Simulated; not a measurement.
```
Sr Mo O
1.0
    -4.29529    0.00000   -4.29529
    -4.29529    4.29529    0.00000
     0.00000    4.29529   -4.29529
Sr Mo O
3 1 6
Cartesian
  -2.1476 2.1476 -2.1476
  -6.4429 6.4429 -6.4429
  -4.2953 4.2953 -4.2953
  0.0000 0.0000 0.0000
  -6.6525 4.2953 -4.2953
  -1.9380 4.2953 -4.2953
  -4.2953 1.9380 -4.2953
  -4.3723 6.6444 -4.2495
  -4.2953 4.2953 -6.6525
  -4.2953 4.2953 -1.9380
```

Space group P1; a structure from a database of computed crystals, not necessarily the ambient phase; changed on purpose from its base cell (one atom moved); not relaxed (largest force 0.6 eV/Å); computed pressure about −2 GPa in this cell; computed without spin polarisation.

Computed with DFT PBE, scalar-relativistic, plane waves, PAW.

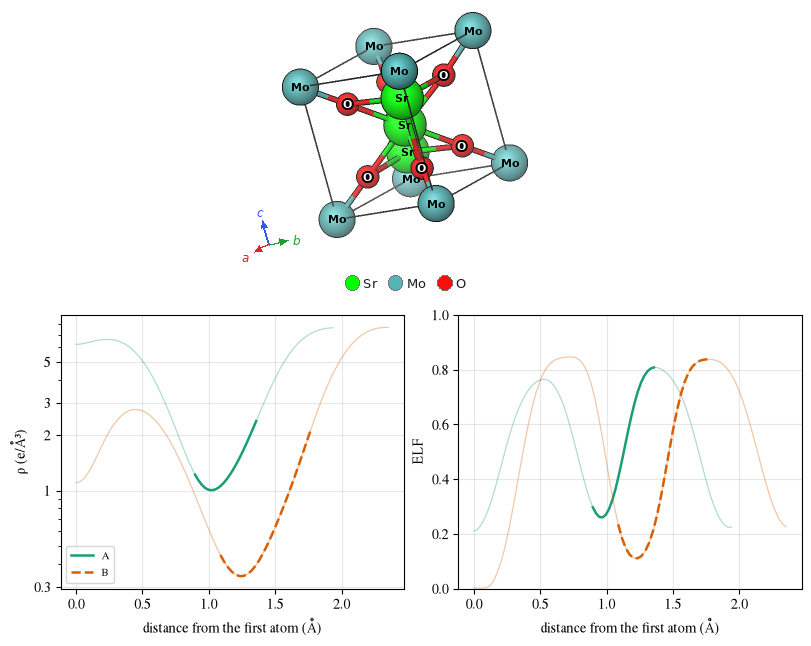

Sr$_{3}$MoO$_{6}$. Valence pseudo-density and electron localisation function along straight lines between neighbouring atoms. Thin, pale parts lie inside the atomic spheres. The structure is drawn too.

The density is the valence pseudo-density of a PAW calculation; it isn't the true density close to the nuclei.

Which curve belongs to which contact (Mo–O and Sr–O)? The first atom named is at distance zero.

Curve A: Mo–O (1.94 Å): the density is about 1 e/Å³ at the midpoint; the ELF peaks at about 0.80 in the valence shell of O, 0.6 Å from its nucleus, and drops to about 0.25 between the two atoms; no localised pair shows between them. Curve B: Sr–O (2.35 Å): the density is about 0.36 e/Å³ at the midpoint; the ELF is about 0.10 at the midpoint (a largely ionic contact).

Cost: the PBE single point behind this (10 atoms in its input) took 90 s on 2 threads of Arm Neoverse N1, with a peak memory of 0.83 GiB. The command was `dft run input.yaml --threads 2 --pin off --max-ram 3584MiB --backend cpu --events-out ev --progress --plain --runs-dir out`. The host was shared, and the program was a development build.
